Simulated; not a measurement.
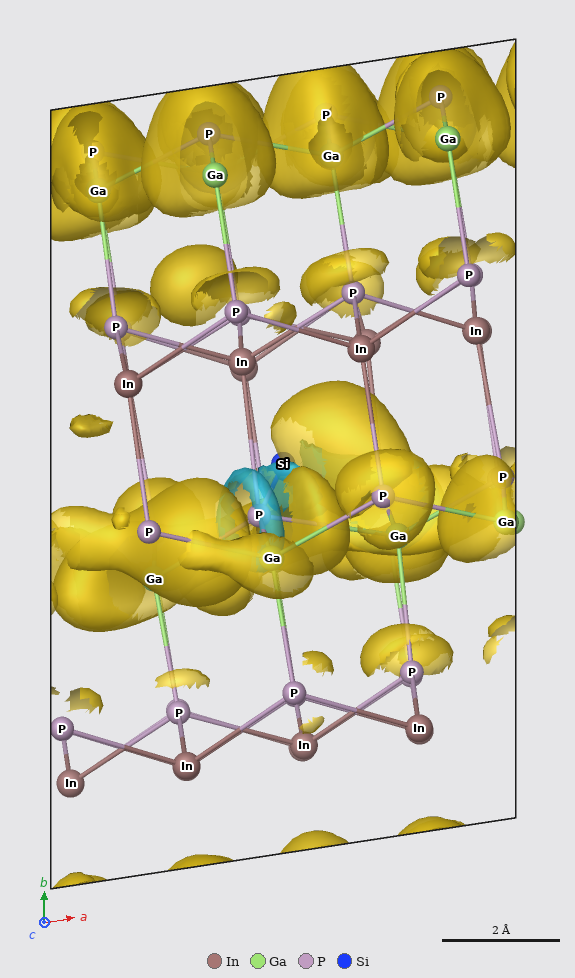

The picture shows: Interstitial Si in InGaP2 (64-site supercell, charge +1 at the neutral defect's positions). Change of density from the neutral defect, for each electron removed, positive where density is lost: yellow surfaces at +0.002 and cyan ones at −0.002 1/Å³, in the supercell (defect at the centre) seen along the c axis (the regions close to the nuclei are left out). Cores are masked to 0.9 Å (In), 0.8 Å (Ga), 0.8 Å (P) and 0.8 Å (Si).

Host space group R3m; k mesh 2×1×1, Gaussian smearing of 0.05 eV; spin-polarised; the charge is compensated by a uniform background, with no correction for the cell's size. The Si atom has relaxed 0.9 Å away from where it was put; distances are from its end position. The host cell comes from a database of computed structures, not from a measurement. Periodic copies of the defect are only 8.1 Å apart, so its states may overlap. The defect started at one place with small seeded moments; other sites and spin states weren't tried.

Computed with an electronic-structure code, DFT PBE, scalar-relativistic, plane waves, PAW.

Core electrons are frozen (PAW), so the fields are smoothed inside the atomic spheres.

Does the defect hold the charge?

The map is the change of the whole density, so it holds the host's screening as well as the carrier: under 10 % of it stands above the even share that like atoms far from the site hold, and about 20 % lies on the eleven atoms within 3.4 Å of the site, out of 65. Shares are sums over atomic cells sized by the Bader volumes. Neither charge state keeps a moment in this calculation; in the one with an odd electron count both spins share partly filled bands, which isn't shown to be the ground state. The charged cell has no gap at its Fermi level and the moment changes by less than the charge: the charge is exchanged largely with partly filled bands or levels, so in this small cell it isn't a clean charge state of the defect, whatever the isolated defect does. The neutral cell has no gap at its Fermi level: its highest electrons sit in a partly filled band, so moments needn't be whole; PBE's narrow gaps, its spreading of carriers and the small cell can add to this.

Run times: 4 timed runs behind this (inputs of 64 to 65 atoms) took 17 s to 4.7 min of wall time each, on 8 threads of Arm Neoverse V1. Launch command: `dft run input.yaml --threads 8 --pin off --max-ram 16384MiB --backend cpu --events-out ev --progress --plain --runs-dir out`. The machines were shared with other jobs. The program was a development build.
